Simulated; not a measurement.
Geometry relaxation of Sn$_{8}$O$_{15}$ (charge +1) (part 2 of 3)

Continued. System: Sn$_{8}$O$_{15}$ (defect cell, 23 atoms in the cell, total charge +1). Method: DFT PBE, scalar-relativistic, plane waves, PAW, spin-polarised; cutoff 420 eV, 3×3×3 k-mesh, Gaussian smearing of 0.01 eV, collinear spins. The structure derives from a Materials Project entry. It belongs to a series of runs on one base structure; here: O vacancy (site g), charge +1, atoms relaxed at the host's cell.

Geometry of the input (Å; fractional positions):
```
4.8265  -4.8284  0.0000
4.8265  4.8284  0.0000
-4.8265  0.0000  6.4763
Sn 0.1182  0.6161  0.2435
Sn 0.3742  0.8779  0.7489
Sn 0.6250  0.1288  0.2506
Sn 0.8812  0.3709  0.7604
Sn -0.0034  -0.0049  -0.0062
Sn 0.2498  0.2478  0.5002
Sn 0.4996  0.5022  -0.0003
Sn 0.7494  0.7472  0.4993
O  0.2522  0.5571  0.5051
O  0.4995  0.8084  -0.0002
O  0.7467  0.0515  0.4942
O  0.4310  0.6182  0.2482
O  0.6814  0.8861  0.7502
O  0.9310  0.1357  0.2493
O  0.1826  0.3699  0.7513
O  0.8166  0.6185  0.2482
O  0.0682  0.8863  0.7502
O  0.3177  0.1359  0.2493
O  0.5681  0.3702  0.7513
O  -0.0003  0.6976  -0.0002
O  0.2459  0.9371  0.4922
O  0.4997  0.1945  -0.0003
O  0.7535  0.4445  0.5075
```

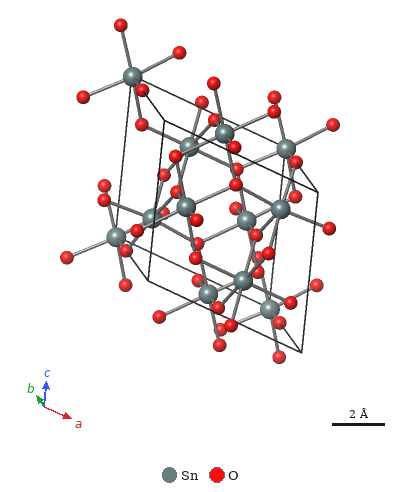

*The geometry at step 5 of the log (ball-and-stick view of the cell of the calculation, seen slightly off an axis; bonded neighbours outside the cell are drawn too).*

What the program printed, continued
```
SCF iter   1: F=—  HF=-56713.109984 eV  |F-HF|=—  |Δ(HF+E_count)|=         —  Δρ=1.59e-3 (↑1.11e-3 ↓1.59e-3)  dr2=1.11e-2  dr2_m=3.09e-4  M=-0.111 μB ∫|m|=0.117 μB  β_m=0.30  ethr=5.36e-5  ⟨swp⟩=3.0  Hψ=7488  notcnv=0  defer=434
preconditioner: auto → Resta (q_TF=auto, 2.550 Å⁻¹)  ε∞=3.5  [insulator: Δε(μ)=0.046 eV  Ē_g=19.059 eV  σ=0.010 eV  W_gap=0.75  n_scr=84 (ndim 8)  ℏωp=30.3 eV  f_vac=0.047  D(μ)=6.66/eV (n_scr^D=36)  ε∞_Penn≈3.5]
spin=Collinear: Resta preconditioning applied to the charge; magnetization (m = ρ↑ − ρ↓) channel mixes plain (no charge-response kernel on spin).
SCF iter   2: F=—  HF=-56713.107198 eV  |F-HF|=—  |Δ(HF+E_count)|=   2.79e-3  Δρ=1.03e-3 (↑6.99e-4 ↓1.03e-3)  dr2=4.23e-3  dr2_m=1.56e-4  M=-0.111 μB ∫|m|=0.117 μB  β_m=0.53  ethr=5.52e-6  ⟨swp⟩=2.0  Hψ=7018  notcnv=0  defer=434
SCF iter   3: F=—  HF=-56713.105670 eV  |F-HF|=—  |Δ(HF+E_count)|=   1.53e-3  Δρ=2.09e-4 (↑1.86e-4 ↓2.09e-4)  dr2=2.82e-4  dr2_m=7.58e-6  M=-0.111 μB ∫|m|=0.117 μB  β_m=0.58  ethr=2.10e-6  ⟨swp⟩=2.0  Hψ=6072  notcnv=0  defer=434
SCF iter   4: F=—  HF=-56713.105653 eV  |F-HF|=—  |Δ(HF+E_count)|=   1.66e-5  Δρ=6.82e-5 (↑6.77e-5 ↓6.82e-5)  dr2=7.79e-5  dr2_m=5.26e-7  M=-0.111 μB ∫|m|=0.117 μB  β_m=0.64  ethr=1.41e-7  ⟨swp⟩=2.0  Hψ=5826  notcnv=0  defer=434
iter 5 did not close the SCF: its close was put off for a magnetic moment that had not settled (scf_convergence_deferred on its scf_iter line)
SCF iter   5: F=-56713.105648 eV  HF=-56713.105650 eV  |F-HF|=1.26e-6  |Δ(HF+E_count)|=   3.14e-6  Δρ=2.11e-5 (↑2.09e-5 ↓2.11e-5)  dr2=6.12e-6  dr2_m=1.87e-8  M=-0.111 μB ∫|m|=0.117 μB  β_m=0.72  ethr=4.27e-9  ⟨swp⟩=17.0  Hψ=31097  notcnv=0
SCF iter   6: F=-56713.105649 eV  HF=-56713.105651 eV  |F-HF|=2.12e-6  |Δ(HF+E_count)|=   1.01e-6  Δρ=1.73e-5 (↑1.73e-5 ↓1.73e-5)  dr2=3.13e-6  dr2_m=4.10e-9  M=-0.111 μB ∫|m|=0.117 μB  ethr=3.04e-9  ⟨swp⟩=9.2  Hψ=26151  notcnv=0
SCF 4 converged in 6 iterations: F = -56713.105649 eV  dr2 = 3.13e-6
relax step   4: F+E_penalty+E_count = -56713.10564864 eV  Δ(F+E_penalty+E_count) = -1.391e-2 eV  max|allowed force component| = 1.656e-2 eV/Å  Δτ_max = 0.0259 Å  (6 SCF iters, dr2 threshold 8.59e-6 eV, accepted)
iter 1 solved again at ethr=1.56e-9 eV; its pass at ethr=3.10e-3 eV (dr2=3.13e-6 eV) is discarded
SCF iter   1: F=—  HF=-56713.105651 eV  |F-HF|=—  |Δ(HF+E_count)|=         —  Δρ=1.73e-5 (↑1.73e-5 ↓1.73e-5)  dr2=3.13e-6  dr2_m=4.10e-9  M=-0.111 μB ∫|m|=0.117 μB  β_m=0.30  ethr=1.56e-9  ⟨swp⟩=1.0  Hψ=8232  notcnv=0
preconditioner: auto → Resta (q_TF=auto, 2.550 Å⁻¹)  ε∞=3.5  [insulator: Δε(μ)=0.045 eV  Ē_g=19.057 eV  σ=0.010 eV  W_gap=0.75  n_scr=84 (ndim 8)  ℏωp=30.3 eV  f_vac=0.047  D(μ)=6.66/eV (n_scr^D=36)  ε∞_Penn≈3.5]
spin=Collinear: Resta preconditioning applied to the charge; magnetization (m = ρ↑ − ρ↓) channel mixes plain (no charge-response kernel on spin).
SCF iter   2: F=—  HF=-56713.105650 eV  |F-HF|=—  |Δ(HF+E_count)|=   4.21e-7  Δρ=5.41e-6 (↑5.36e-6 ↓5.41e-6)  dr2=3.54e-7  dr2_m=2.12e-9  M=-0.111 μB ∫|m|=0.117 μB  β_m=0.35  ethr=1.56e-9  ⟨swp⟩=2.0  Hψ=3995  notcnv=0
SCF iter   3: F=—  HF=-56713.105650 eV  |F-HF|=—  |Δ(HF+E_count)|=   1.30e-7  Δρ=3.23e-6 (↑3.20e-6 ↓3.23e-6)  dr2=1.49e-7  dr2_m=7.81e-10  M=-0.111 μB ∫|m|=0.117 μB  β_m=0.67  ethr=4.98e-11  ⟨swp⟩=9.4  Hψ=20980  notcnv=0
SCF iter   4: F=-56713.105651 eV  HF=-56713.105651 eV  |F-HF|=2.10e-8  |Δ(HF+E_count)|=   1.67e-7  Δρ=1.69e-6 (↑1.69e-6 ↓1.69e-6)  dr2=2.95e-8  dr2_m=2.21e-11  M=-0.111 μB ∫|m|=0.117 μB  ethr=4.98e-11  ⟨swp⟩=9.4  Hψ=21142  notcnv=0
SCF 5 converged in 4 iterations: F = -56713.105651 eV  dr2 = 2.95e-8
relax step   5: F+E_penalty+E_count = -56713.10565062 eV  Δ(F+E_penalty+E_count) = -1.976e-6 eV  max|allowed force component| = 1.672e-2 eV/Å  Δτ_max = 0.0000 Å  (4 SCF iters, accepted)
```

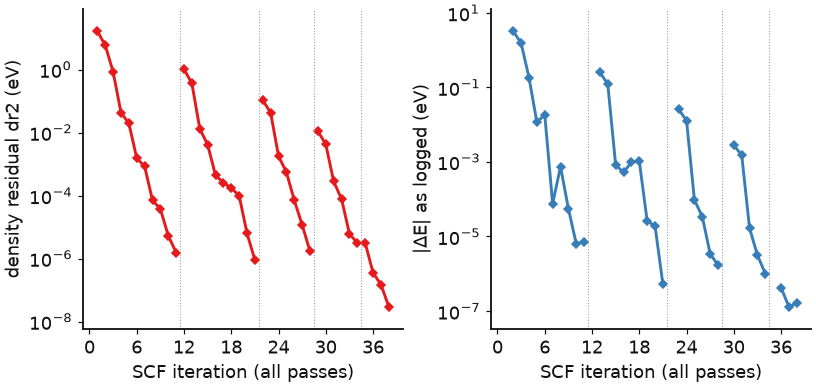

*Convergence of the self-consistent field: density residual dr2 and size of the energy change against the SCF iteration. The dotted lines part the SCF passes of the relaxation: geometry steps, rejected trials and re-solves on a re-selected basis.*

The 5 passes take 4 to 11 iterations each, 38 in all.

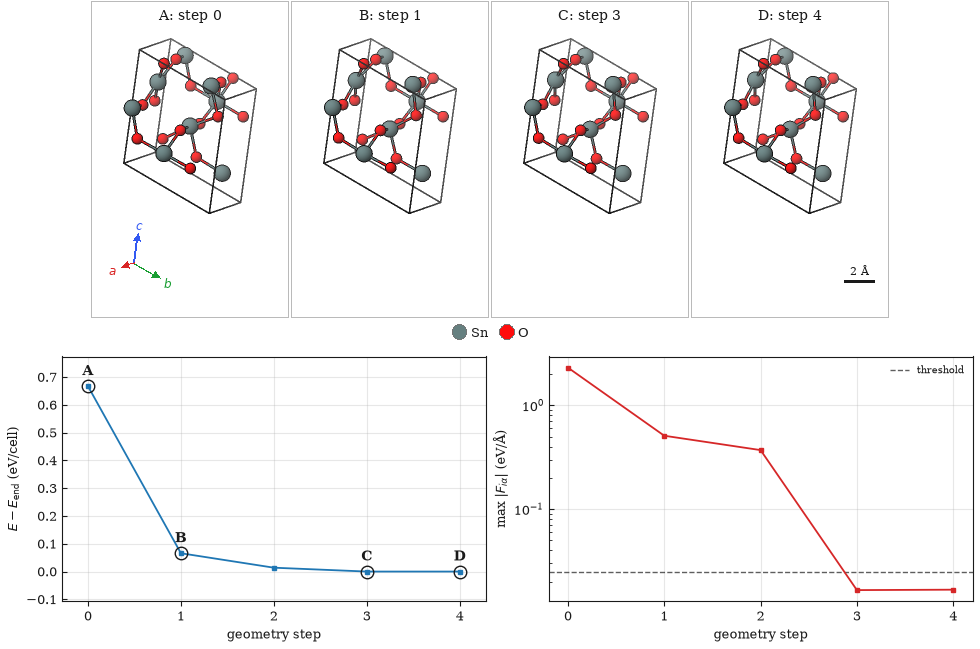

*Frames of the relaxation (ball-and-stick view of the cell of the calculation (origin shifted), seen slightly off an axis) above the curves, on which the letters mark them (the first geometry is step 0 here and step 1 in the log).*

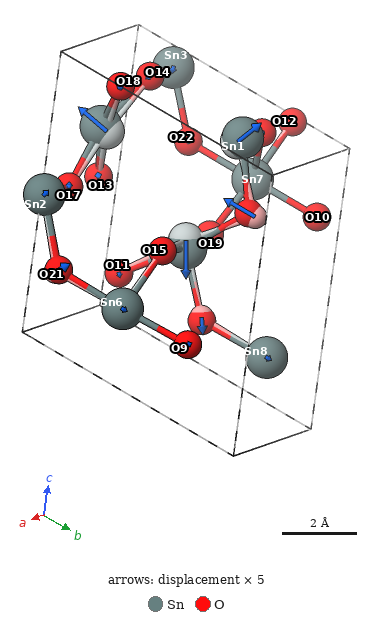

*Start (faint) and end (solid) with the displacements as blue arrows, magnified 5 times (ball-and-stick view of the cell of the calculation (origin shifted), seen slightly off an axis).*

The atom that moves furthest is Sn4 (0.22 Å). By element the largest moves are Sn 0.22 Å, O 0.21 Å. The lattice vectors keep their values. Among the contacts that change: Sn4–O23 2.133 → 2.021 Å, Sn4–O11 2.142 → 2.059 Å, Sn1–O21 2.097 → 2.021 Å, Sn1–O9 2.133 → 2.058 Å. Among the angles that change: Sn1–O20–Sn4 96.3° → 115.3°, O13–Sn5–O18 175.0° → 164.5°, Sn1–O20–Sn5 132.4° → 122.3°. After 4 geometry steps the energy has fallen by 0.667 eV per cell of the calculation. The largest force component goes from 2.3 to 0.017 eV/Å. (Atoms are counted from 1 in the order of the input.)

```
SCF converged after 4 iterations
Magnetization: -0.1111 μB (100.4444 up, 100.5556 down)
Absolute magnetization: 0.1155 μB (∫|ρ↑−ρ↓|, with the PAW one-centre terms)
Spin contamination: 0.0002 ħ² per cell (⟨S²⟩ above its minimum at these occupations)
Per-site moments (μB) at R_I (Å): [(-0.0026583016367378192, 0.833803791619718), (-0.0004643027005211127, 0.8480492351947426), (-0.00046472592709377364, 0.8480481918728988), (-0.0026695228147414385, 0.8338192913434672), (-0.002088666606589077, 0.8456720416690324), (-0.0007041658920808463, 0.8566742681702338), (-0.0003435625597154756, 0.8575828711403912), (-0.0007031746778528154, 0.8566641710977635), (-0.0027900795285647527, 0.8491069567624634), (-0.0012268743353813594, 0.8567109069002725), (-0.0027943793829593214, 0.849218919790321), (-0.004722187463284874, 0.8568377422366806), (-0.0034064953208476686, 0.8537347863856453), (-0.0034043633211793805, 0.8535604821768084), (-0.004738892453290314, 0.8569619793936445), (-0.00471120781287645, 0.8568600076394843), (-0.00339733958997407, 0.8536049871229225), (-0.0033949878552407002, 0.8536202717943248), (-0.0047266545312176205, 0.8569012369567444), (-0.005331472148569025, 0.8456720416690324), (-0.0013889115203394415, 0.833803791619718), (-0.0012985084774140593, 0.8480481918728988), (-0.0013887314801618838, 0.8338192913434672)]
Free energy (F): -56713.105651 eV
Harris-Foulkes:  -56713.105651 eV  (|F-HF|=2.10e-8)
Internal energy: -56713.105318 eV  (E = F + TS)
E sigma→0 (E₀):  -56713.105484 eV
Entropy (-TS):   -0.000333 eV (-0.014 meV/atom)
Fermi energy:    10.239239 eV
--- Per-component energies (eV) ---
  E_band       = -677.840328
  E_kinetic    = 4124.104103
  E_local      = -12139.651026  (includes V_loc(G=0)·N_el)
  E_nonlocal   = 483.728993
  E_hartree    = 6252.367880
  E_xc         = -4133.211803
  E_vxc        = -2143.836849  (∫ρ·V_xc dr)
  E_paw        = -35545.247337  (= ΣΔE_a)
  E_vpaw       = -3506.958629  (= ΣTr[D̂ρ^β])
  E_aug_tail   = 0.036676  (compensation charges beyond the density's cutoff)
  E_ewald      = -15755.232804
  E_smearing   = -0.000333  (= −TS)
  E_closure    = -0.000000  (closes the sum)
  E_deformation_potential = 16.602247  (in the stress; not in F)
  Σ components = -56713.105651   (vs F -56713.105651, Δ=0.00e0)
--- Forces (eV/Å), atoms counted from 1 ---
  atom   1  Sn    -0.00516666    -0.00568957     0.01038140
  atom   2  Sn    -0.00548167    -0.00702298    -0.00247594
  atom   3  Sn    -0.00456038    -0.00312758     0.00073698
  atom   4  Sn    -0.00278409    -0.00502765    -0.00663786
  atom   5  Sn     0.00918013     0.01028701    -0.00314605
  atom   6  Sn     0.00010182     0.00201976     0.00388804
  atom   7  Sn     0.00059275     0.00274978    -0.00033684
  atom   8  Sn    -0.00013891    -0.00011569    -0.00169179
  atom   9  O     -0.00071339    -0.00143100    -0.00259176
  atom  10  O      0.00277177     0.00333031     0.00046864
  atom  11  O     -0.00001069    -0.00095660     0.00721414
  atom  12  O     -0.00514908     0.00135193    -0.00676074
  atom  13  O      0.00374979     0.00444113     0.00447421
  atom  14  O     -0.00040082     0.00610092    -0.00185001
  atom  15  O     -0.00765788     0.00638408     0.00320056
  atom  16  O      0.00136065    -0.00564859    -0.00315109
  atom  17  O      0.00413635     0.00319167     0.00190403
  atom  18  O      0.00482676    -0.00016102    -0.00372503
  atom  19  O      0.00433067    -0.00678675     0.00611788
  atom  20  O     -0.01254556    -0.01671553    -0.00477490
  atom  21  O      0.00504639     0.00524875     0.00742307
  atom  22  O      0.00181762     0.00143805    -0.00159839
  atom  23  O      0.00668175     0.00612942    -0.00706822
  max |Σ_I F_I| component: 1.27e-5 eV/Å
--- Charged-cell corrections in eV (Makov–Payne, q = +1.000 e, ε = [14.028, 14.028, 10.895]) ---
  F (periodic)     = -56713.105651  (uncorrected; the corrections below are reported, never added to it)
  E_corr1          = +0.237304  (monopole, q²α_M/2ε̄L, of the cell on which ε is isotropic)
  F Makov-Payne    = -56712.868347  (F + E_corr1; no measured alignment; for a localised charge, not one spread in a band: unchecked)
  no potential alignment in this run, which stands beside a crystal: run the host's input off dft write-host-input, and read the two finished runs by dft place-levels (neither reads a slab, a wire or a sheet, whose cell leaves a vacuum)
--- Band table (eV; the first three rows and the last of 28) ---
  k-point 0 ↑: bands = ["-12.5518", "-12.3426", "-12.2582", "-12.1699", "-12.1314", "-12.0945", "-12.0271", "-11.9716", "-11.9431", "-11.8801", "-11.8660", "-11.8111", "-11.7980", "-11.7601", "-11.7066", "-11.6802", "-11.6771", "-11.6364", "-11.6094", "-11.5987", "-11.5814", "-11.5420", "-11.5284", "-11.5248", "-11.4829", "-11.4373", "-11.4337", "-11.3955", "-11.3665", "-11.3592", "-11.3589", "-11.3540", "-11.3354", "-11.2973", "-11.2920", "-11.2914", "-11.2889", "-11.2782", "-11.2594", "-11.2574", "-10.0837", "-8.7957", "-8.5543", "-8.5331", "-8.5249", "-8.4400", "-8.4022", "-8.3862", "-8.1609", "-7.8890", "-7.8551", "-7.7944", "-7.2721", "-7.1394", "-6.9788", "0.5770", "1.4888", "1.5496", "1.6920", "1.7193", "1.9204", "2.0967", "4.2228", "4.3802", "4.4847", "4.6670", "4.7132", "4.7172", "4.7675", "4.8440", "4.8648", "4.9347", "5.2317", "5.3895", "5.4555", "5.5064", "5.5695", "5.7069", "5.8057", "5.8680", "5.9203", "5.9863", "6.3671", "6.4024", "6.5946", "6.9389", "7.0071", "7.2741", "7.2766", "7.3365", "7.3392", "7.5250", "7.5589", "7.6034", "7.6335", "7.7191", "7.7288", "7.7671", "7.7748", "8.3772", "8.4681", "11.8569", "11.9990", "12.2426", "12.9465", "13.7152", "13.7843", "14.0378", "14.1135", "14.6370", "15.8208", "16.2165", "16.2743", "16.2871", "16.8721", "17.3779", "17.7992", "17.9087", "18.5794", "18.6003", "18.6431", "18.7139", "18.7270", "18.8395"]
  k-point 1 ↑: bands = ["-12.5014", "-12.3125", "-12.2495", "-12.2420", "-12.2281", "-12.1463", "-12.0750", "-12.0255", "-11.8956", "-11.8607", "-11.8290", "-11.7519", "-11.7431", "-11.7124", "-11.7043", "-11.6833", "-11.6549", "-11.6082", "-11.6055", "-11.6045", "-11.5598", "-11.5505", "-11.5480", "-11.5272", "-11.4977", "-11.4503", "-11.4181", "-11.3988", "-11.3658", "-11.3618", "-11.3594", "-11.3515", "-11.3343", "-11.3006", "-11.2997", "-11.2921", "-11.2869", "-11.2787", "-11.2594", "-11.2570", "-9.9362", "-9.4192", "-8.6835", "-8.5449", "-8.4828", "-8.3955", "-8.3873", "-8.2534", "-8.0524", "-7.8178", "-7.6519", "-7.4354", "-7.2964", "-7.2904", "-7.1579", "0.5980", "0.8323", "0.9873", "1.0600", "2.5097", "2.8891", "3.0375", "3.9014", "3.9619", "4.1886", "4.5590", "4.7891", "4.8452", "4.8703", "4.9026", "5.0465", "5.0526", "5.1814", "5.3656", "5.5945", "5.6546", "5.7206", "5.8106", "5.8278", "5.8648", "5.9381", "6.0493", "6.1855", "6.2354", "6.2501", "6.4348", "6.5539", "7.0242", "7.3243", "7.3681", "7.4115", "7.4996", "7.5763", "7.6248", "7.6977", "7.7005", "7.7404", "7.7457", "7.7765", "8.2079", "9.8086", "11.3007", "12.0357", "12.3083", "12.7444", "12.8730", "14.1626", "14.3686", "14.4712", "15.4915", "15.6007", "15.6455", "15.9115", "16.6435", "16.8275", "17.1731", "17.5287", "17.5794", "17.8867", "18.1140", "18.4772", "18.7550", "18.8908", "18.9405"]
  k-point 2 ↑: bands = ["-12.5175", "-12.3734", "-12.3183", "-12.2462", "-12.2228", "-12.1119", "-12.0283", "-11.9957", "-11.8824", "-11.8475", "-11.7979", "-11.7568", "-11.7540", "-11.7050", "-11.6824", "-11.6727", "-11.6445", "-11.6191", "-11.6093", "-11.6034", "-11.5474", "-11.5464", "-11.5272", "-11.5228", "-11.4983", "-11.4464", "-11.4130", "-11.4035", "-11.3659", "-11.3646", "-11.3608", "-11.3476", "-11.3348", "-11.3000", "-11.2966", "-11.2914", "-11.2885", "-11.2788", "-11.2593", "-11.2573", "-9.9001", "-9.2523", "-9.0360", "-8.8642", "-8.4925", "-8.4158", "-8.3201", "-8.2805", "-8.1228", "-7.9483", "-7.4943", "-7.3868", "-7.2364", "-7.0896", "-7.0160", "0.8668", "1.1725", "1.3160", "1.6514", "1.9104", "2.1594", "2.7413", "3.5168", "3.9783", "4.1212", "4.2864", "4.4152", "4.4806", "4.6956", "4.7820", "4.8712", "5.0339", "5.0585", "5.4007", "5.4730", "5.5786", "5.7177", "5.7272", "5.8412", "5.8677", "6.1104", "6.3822", "6.7479", "6.8297", "6.9040", "6.9765", "6.9992", "7.0953", "7.1197", "7.2542", "7.3204", "7.3900", "7.3909", "7.4438", "7.5360", "7.6273", "7.6562", "7.8495", "7.9550", "8.1985", "9.7765", "11.2620", "11.8534", "12.5386", "13.3863", "13.4213", "13.6574", "14.1669", "14.5722", "15.1027", "15.4286", "15.7696", "15.9863", "16.4375", "17.0408", "17.2219", "17.3753", "18.0337", "18.1619", "18.2141", "18.4288", "18.6634", "18.7004", "18.9072"]
```

Timing: the PBE relaxation behind this (23 atoms in its input) took 2.5 min of wall time on 4 threads of Intel Xeon Platinum 8581C (Emerald Rapids), with a peak memory of 1.6 GiB. The command was `dft run input.yaml --threads 4 --pin off --max-ram 10240MiB --backend cpu --events-out ev --progress --plain --runs-dir out`. The machine was shared, and the program was a development build.
